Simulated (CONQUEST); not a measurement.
Molecular dynamics, with input and output: GaP (part 2 of 3)

GaP (4 atoms in the cell); Kohn-Sham DFT of a periodic cell, PW91, PseudoDojo NC PBE, no spin polarisation (CONQUEST 1.3); 4×4×3 k-mesh, methfessel-paxton of 0.05 eV. The structure derives from an entry of the Crystallography Open Database. It belongs to a series of runs on one base structure; here: volume scaled by 0.96.

Geometry of the input (Å; fractional positions):
```
3.8020  0.0000  0.0000
0.0000  3.8020  0.0000
0.0000  0.0000  5.3768
Ga 0.0000  0.0000  0.0000
Ga 0.5000  0.5000  0.5000
P  0.0000  0.5000  0.2500
P  0.5000  0.0000  0.7500
```

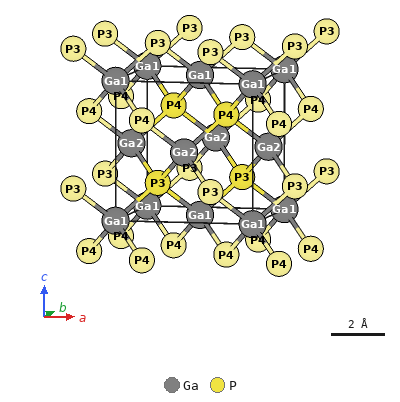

The input geometry (ball-and-stick view of the cell 2 times as large as that of the calculation, set on its symmetry axes, seen slightly off an axis; neighbours outside the cell are drawn fainter; atoms are numbered from 1 in the order of the input).

### Log, continued
```
      PulayMixSC: Starting Pulay mixing, A_up =  0.500 A_dn =  0.500
      PulayMixSC: Spin non-polarised calculation.
          Harris-Foulkes Energy            :      -166.937468690485190 Ha
          Free Energy (E-TS)               :      -166.937465996900755 Ha
      PulayMixSC: Pulay iteration     1 residual:              0.33384E-04
          Harris-Foulkes Energy            :      -166.937462139549098 Ha
          Free Energy (E-TS)               :      -166.937459505585082 Ha
      PulayMixSC: Pulay iteration     2 residual:              0.12052E-04
          Harris-Foulkes Energy            :      -166.937461601212505 Ha
          Free Energy (E-TS)               :      -166.937458993875907 Ha
      PulayMixSC: Pulay iteration     3 residual:              0.33757E-05
      PulayMixSC: Reached SCF tolerance of  0.33757E-05 after      3 iterations
      | Number of electrons      =        36.000011
      | GS Energy with kT -> 0   =      -166.937459862988106 Ha
      | Free Energy as E-TS      =      -166.937458993875907 Ha
      |* Harris-Foulkes energy   =      -166.937461601212505 Ha
      |* DFT total energy        =      -166.937461569301007 Ha

      force: Maximum force :        0.00992418(Ha/a0) on atom         2 in y direction
      force: Force Residual:        0.01110377 Ha/a0
      force: Total stress:        -10.73053786    -8.79033681    -8.86892016 GPa
      force: Average pressure:      9.46326494 GPa

      get_E_and_F: Change in energy during last step of electronic optimisation:  0.53834E-06
    integrate_pt: second call

    MD step:      4 KE:         0.01789999 Ha IntEnergy:        -166.93746160 Ha TotalEnergy:        -166.91956161 Ha
    Ionic temperature       :    942.07538541 K
    Maximum force:               0.00992418 Ha/a0
    Force Residual:              0.01110377 Ha/a0
    Energy change:               0.00046275 Ha
    Conserved quantity H'   :   -166.91956161 Ha
    Components of conserved quantity
    Kinetic energy          :      0.01789999 Ha
    Potential energy        :   -166.93746160 Ha

      Simulation cell dimensions:     7.1847 a0 x     7.1847 a0 x    10.1607 a0

      Atomic coordinates (a0)
         Atom         X         Y         Z  Species
            1    0.0370    7.1478   10.1580        1
            2    3.5703    3.6388    5.0569        1
            3    7.1707    3.6144    2.5693        2
            4    3.5729    7.1413    7.6505        2
    get_T_and_KE: KE:     0.017900 Ha
    get_T_and_KE: T:    942.075237 K
    get_P_and_stress:  P:    10.132644 GPa
    get_P_and_stress: PV:     0.000000 Ha
    write_md_data: starting

    md_run: iteration     5
    integrate_pt: first call
    update_pos_and_box: starting

    Screened ion int: energy:    -132.239739925775 Ha

      PulayMixSC: Starting Pulay mixing, A_up =  0.500 A_dn =  0.500
      PulayMixSC: Spin non-polarised calculation.
          Harris-Foulkes Energy            :      -166.936898341870716 Ha
          Free Energy (E-TS)               :      -166.936895980963328 Ha
      PulayMixSC: Pulay iteration     1 residual:              0.32607E-04
          Harris-Foulkes Energy            :      -166.936891870659792 Ha
          Free Energy (E-TS)               :      -166.936889532893474 Ha
      PulayMixSC: Pulay iteration     2 residual:              0.11779E-04
          Harris-Foulkes Energy            :      -166.936891710274665 Ha
          Free Energy (E-TS)               :      -166.936889377891021 Ha
      PulayMixSC: Pulay iteration     3 residual:              0.33453E-05
      PulayMixSC: Reached SCF tolerance of  0.33453E-05 after      3 iterations
      | Number of electrons      =        36.000009
      | GS Energy with kT -> 0   =      -166.936890155352245 Ha
      | Free Energy as E-TS      =      -166.936889377891021 Ha
      |* Harris-Foulkes energy   =      -166.936891710274665 Ha
      |* DFT total energy        =      -166.936891674205611 Ha

      force: Maximum force :        0.01200342(Ha/a0) on atom         4 in y direction
      force: Force Residual:        0.01355100 Ha/a0
      force: Total stress:        -10.98709141    -8.57821420    -8.94426169 GPa
      force: Average pressure:      9.50318910 GPa

      get_E_and_F: Change in energy during last step of electronic optimisation:  0.16039E-06
    integrate_pt: second call

    MD step:      5 KE:         0.01732491 Ha IntEnergy:        -166.93689171 Ha TotalEnergy:        -166.91956680 Ha
    Ionic temperature       :    911.80923193 K
    Maximum force:               0.01200342 Ha/a0
    Force Residual:              0.01355100 Ha/a0
    Energy change:               0.00056989 Ha
    Conserved quantity H'   :   -166.91956680 Ha
    Components of conserved quantity
    Kinetic energy          :      0.01732491 Ha
    Potential energy        :   -166.93689171 Ha

      Simulation cell dimensions:     7.1847 a0 x     7.1847 a0 x    10.1607 a0

      Atomic coordinates (a0)
         Atom         X         Y         Z  Species
            1    0.0460    7.1387   10.1574        1
            2    3.5648    3.6502    5.0512        1
            3    7.1672    3.6196    2.5763        2
            4    3.5684    7.1310    7.6577        2
    get_T_and_KE: KE:     0.017325 Ha
    get_T_and_KE: T:    911.809048 K
    get_P_and_stress:  P:    10.151063 GPa
    get_P_and_stress: PV:     0.000000 Ha
    write_md_data: starting

    md_run: iteration     6
    integrate_pt: first call
    update_pos_and_box: starting

    Screened ion int: energy:    -132.237164400852 Ha

      PulayMixSC: Starting Pulay mixing, A_up =  0.500 A_dn =  0.500
      PulayMixSC: Spin non-polarised calculation.
          Harris-Foulkes Energy            :      -166.936234307512763 Ha
          Free Energy (E-TS)               :      -166.936232051689359 Ha
      PulayMixSC: Pulay iteration     1 residual:              0.31703E-04
          Harris-Foulkes Energy            :      -166.936228505584097 Ha
          Free Energy (E-TS)               :      -166.936226256170613 Ha
      PulayMixSC: Pulay iteration     2 residual:              0.11451E-04
          Harris-Foulkes Energy            :      -166.936227947106744 Ha
          Free Energy (E-TS)               :      -166.936225700431351 Ha
      PulayMixSC: Pulay iteration     3 residual:              0.32127E-05
      PulayMixSC: Reached SCF tolerance of  0.32127E-05 after      3 iterations
      | Number of electrons      =        36.000010
      | GS Energy with kT -> 0   =      -166.936226449323158 Ha
      | Free Energy as E-TS      =      -166.936225700431351 Ha
      |* Harris-Foulkes energy   =      -166.936227947106744 Ha
      |* DFT total energy        =      -166.936227915515474 Ha

      force: Maximum force :        0.01402988(Ha/a0) on atom         4 in y direction
      force: Force Residual:        0.01588592 Ha/a0
      force: Total stress:        -11.26420919    -8.42125460    -9.07371976 GPa
      force: Average pressure:      9.58639452 GPa

      get_E_and_F: Change in energy during last step of electronic optimisation:  0.55848E-06
    integrate_pt: second call

    MD step:      6 KE:         0.01665638 Ha IntEnergy:        -166.93622795 Ha TotalEnergy:        -166.91957157 Ha
    Ionic temperature       :    876.62413108 K
    Maximum force:               0.01402988 Ha/a0
    Force Residual:              0.01588592 Ha/a0
    Energy change:               0.00066376 Ha
    Conserved quantity H'   :   -166.91957157 Ha
    Components of conserved quantity
    Kinetic energy          :      0.01665638 Ha
    Potential energy        :   -166.93622795 Ha

      Simulation cell dimensions:     7.1847 a0 x     7.1847 a0 x    10.1607 a0

      Atomic coordinates (a0)
         Atom         X         Y         Z  Species
            1    0.0550    7.1297   10.1568        1
            2    3.5593    3.6614    5.0456        1
            3    7.1636    3.6244    2.5831        2
            4    3.5642    7.1211    7.6647        2
    get_T_and_KE: KE:     0.016656 Ha
    get_T_and_KE: T:    876.623888 K
    get_P_and_stress:  P:    10.209268 GPa
    get_P_and_stress: PV:     0.000000 Ha
    write_md_data: starting

    md_run: iteration     7
    integrate_pt: first call
    update_pos_and_box: starting

    Screened ion int: energy:    -132.234273213042 Ha

      PulayMixSC: Starting Pulay mixing, A_up =  0.500 A_dn =  0.500
      PulayMixSC: Spin non-polarised calculation.
          Harris-Foulkes Energy            :      -166.935489360473582 Ha
          Free Energy (E-TS)               :      -166.935487133345589 Ha
      PulayMixSC: Pulay iteration     1 residual:              0.30719E-04
          Harris-Foulkes Energy            :      -166.935484140972619 Ha
          Free Energy (E-TS)               :      -166.935481914240057 Ha
      PulayMixSC: Pulay iteration     2 residual:              0.11118E-04
          Harris-Foulkes Energy            :      -166.935483513676246 Ha
          Free Energy (E-TS)               :      -166.935481288738202 Ha
      PulayMixSC: Pulay iteration     3 residual:              0.31300E-05
      PulayMixSC: Reached SCF tolerance of  0.31300E-05 after      3 iterations
      | Number of electrons      =        36.000012
      | GS Energy with kT -> 0   =      -166.935482030384208 Ha
      | Free Energy as E-TS      =      -166.935481288738202 Ha
      |* Harris-Foulkes energy   =      -166.935483513676246 Ha
      |* DFT total energy        =      -166.935483481521857 Ha

      force: Maximum force :        0.01611368(Ha/a0) on atom         4 in y direction
      force: Force Residual:        0.01813227 Ha/a0
      force: Total stress:        -11.51793656    -8.28755242    -9.17687396 GPa
      force: Average pressure:      9.66078765 GPa

      get_E_and_F: Change in energy during last step of electronic optimisation:  0.62730E-06
    integrate_pt: second call

    MD step:      7 KE:         0.01590786 Ha IntEnergy:        -166.93548351 Ha TotalEnergy:        -166.91957566 Ha
    Ionic temperature       :    837.22948892 K
    Maximum force:               0.01611368 Ha/a0
    Force Residual:              0.01813227 Ha/a0
    Energy change:               0.00074443 Ha
    Conserved quantity H'   :   -166.91957566 Ha
    Components of conserved quantity
    Kinetic energy          :      0.01590786 Ha
    Potential energy        :   -166.93548351 Ha

      Simulation cell dimensions:     7.1847 a0 x     7.1847 a0 x    10.1607 a0

      Atomic coordinates (a0)
         Atom         X         Y         Z  Species
            1    0.0638    7.1209   10.1563        1
            2    3.5538    3.6724    5.0402        1
            3    7.1600    3.6290    2.5897        2
            4    3.5602    7.1115    7.6716        2
    get_T_and_KE: KE:     0.015908 Ha
    get_T_and_KE: T:    837.229221 K
    get_P_and_stress:  P:    10.255670 GPa
    get_P_and_stress: PV:     0.000000 Ha
    write_md_data: starting

    md_run: iteration     8
    integrate_pt: first call
    update_pos_and_box: starting

    Screened ion int: energy:    -132.231127742998 Ha

      PulayMixSC: Starting Pulay mixing, A_up =  0.500 A_dn =  0.500
      PulayMixSC: Spin non-polarised calculation.
          Harris-Foulkes Energy            :      -166.934679590290614 Ha
          Free Energy (E-TS)               :      -166.934677370545216 Ha
      PulayMixSC: Pulay iteration     1 residual:              0.29610E-04
          Harris-Foulkes Energy            :      -166.934674593434181 Ha
          Free Energy (E-TS)               :      -166.934672374593021 Ha
      PulayMixSC: Pulay iteration     2 residual:              0.10733E-04
          Harris-Foulkes Energy            :      -166.934674411399328 Ha
          Free Energy (E-TS)               :      -166.934672190484321 Ha
      PulayMixSC: Pulay iteration     3 residual:              0.29987E-05
      PulayMixSC: Reached SCF tolerance of  0.29987E-05 after      3 iterations
      | Number of electrons      =        36.000011
      | GS Energy with kT -> 0   =      -166.934672930789333 Ha
      | Free Energy as E-TS      =      -166.934672190484321 Ha
      |* Harris-Foulkes energy   =      -166.934674411399328 Ha
      |* DFT total energy        =      -166.934674381968136 Ha

      force: Maximum force :        0.01801551(Ha/a0) on atom         4 in y direction
      force: Force Residual:        0.02024230 Ha/a0
      force: Total stress:        -11.79936004    -8.20470002    -9.33715688 GPa
      force: Average pressure:      9.78040565 GPa

      get_E_and_F: Change in energy during last step of electronic optimisation:  0.18203E-06
    integrate_pt: second call

    MD step:      8 KE:         0.01509437 Ha IntEnergy:        -166.93467441 Ha TotalEnergy:        -166.91958004 Ha
    Ionic temperature       :    794.41572105 K
    Maximum force:               0.01801551 Ha/a0
    Force Residual:              0.02024230 Ha/a0
    Energy change:               0.00080910 Ha
    Conserved quantity H'   :   -166.91958004 Ha
    Components of conserved quantity
    Kinetic energy          :      0.01509437 Ha
    Potential energy        :   -166.93467441 Ha

      Simulation cell dimensions:     7.1847 a0 x     7.1847 a0 x    10.1607 a0

      Atomic coordinates (a0)
         Atom         X         Y         Z  Species
            1    0.0724    7.1122   10.1559        1
            2    3.5484    3.6832    5.0349        1
            3    7.1564    3.6332    2.5961        2
            4    3.5566    7.1025    7.6782        2
    get_T_and_KE: KE:     0.015094 Ha
    get_T_and_KE: T:    794.415443 K
    get_P_and_stress:  P:    10.344867 GPa
    get_P_and_stress: PV:     0.000000 Ha
    write_md_data: starting

    md_run: iteration     9
    integrate_pt: first call
    update_pos_and_box: starting

    Screened ion int: energy:    -132.227792523641 Ha

      PulayMixSC: Starting Pulay mixing, A_up =  0.500 A_dn =  0.500
      PulayMixSC: Spin non-polarised calculation.
          Harris-Foulkes Energy            :      -166.933822224938467 Ha
          Free Energy (E-TS)               :      -166.933820004315180 Ha
      PulayMixSC: Pulay iteration     1 residual:              0.28410E-04
          Harris-Foulkes Energy            :      -166.933817740727818 Ha
          Free Energy (E-TS)               :      -166.933815520076138 Ha
      PulayMixSC: Pulay iteration     2 residual:              0.10323E-04
          Harris-Foulkes Energy            :      -166.933817027255685 Ha
          Free Energy (E-TS)               :      -166.933814809192000 Ha
      PulayMixSC: Pulay iteration     3 residual:              0.28766E-05
      PulayMixSC: Reached SCF tolerance of  0.28766E-05 after      3 iterations
      | Number of electrons      =        36.000014
      | GS Energy with kT -> 0   =      -166.933815548546562 Ha
      | Free Energy as E-TS      =      -166.933814809192000 Ha
      |* Harris-Foulkes energy   =      -166.933817027255685 Ha
      |* DFT total energy        =      -166.933816998964289 Ha

      force: Maximum force :        0.01972993(Ha/a0) on atom         4 in y direction
      force: Force Residual:        0.02221671 Ha/a0
      force: Total stress:        -12.05680441    -8.10854807    -9.48419107 GPa
      force: Average pressure:      9.88318119 GPa

      get_E_and_F: Change in energy during last step of electronic optimisation:  0.71347E-06
    integrate_pt: second call

    MD step:      9 KE:         0.01423286 Ha IntEnergy:        -166.93381703 Ha TotalEnergy:        -166.91958417 Ha
    Ionic temperature       :    749.07459296 K
    Maximum force:               0.01972993 Ha/a0
    Force Residual:              0.02221671 Ha/a0
    Energy change:               0.00085738 Ha
    Conserved quantity H'   :   -166.91958417 Ha
    Components of conserved quantity
    Kinetic energy          :      0.01423286 Ha
    Potential energy        :   -166.93381703 Ha

      Simulation cell dimensions:     7.1847 a0 x     7.1847 a0 x    10.1607 a0
```

The command was `Conquest`.
